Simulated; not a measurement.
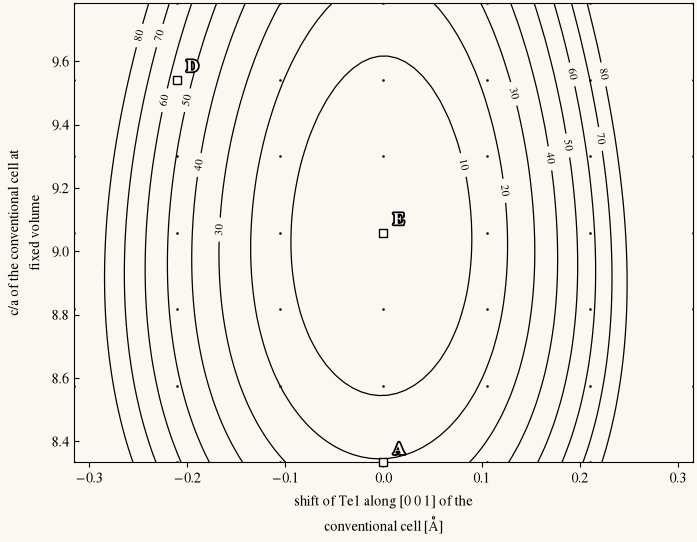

Te4Pt3 (R-3m, No. 166; 7 atoms in the cell). The energy is mapped over a free internal coordinate and the cell. First axis: shift of Te1 along [0 0 1] of the conventional cell, Cartesian (0 0 1), its symmetry partners moved as symmetry demands (measured in the relaxed cell). Second axis: c/a of the conventional cell at fixed volume. Nothing is relaxed (all other coordinates fixed). The scan uses a 7 × 7 grid. Points are written as (first, second). Energies: meV/atom, counted from the lowest grid point. Theory: DFT PBE, scalar-relativistic, plane waves, PAW. Settings: cutoff 420 eV, k-mesh 12×12×12, gaussian smearing 0.15 eV, no spin polarisation.

The picture shows contour lines labelled in meV/atom (none above 80), dots at the grid points, lettered points. Between grid points the surface is interpolated.

What kind of point is each of D, E: minimum, saddle, maximum or slope?

D: on a slope; E: minimum. (In these two coordinates alone; a stationary point may lie a little off the grid point.)

Rank the lettered points by energy, lowest first.

E (0 meV/atom), A (21 meV/atom), D (57 meV/atom).

PAW datasets: the set soft_1.

The run behind this (7 atoms in its input) took 29 min on 4 threads of Arm Neoverse V1. The command was `dft run input.yaml --threads 4 --pin off --max-ram 8192MiB --backend cpu --events-out ev --progress --plain --runs-dir out`. The host was shared, and the program was a development build.
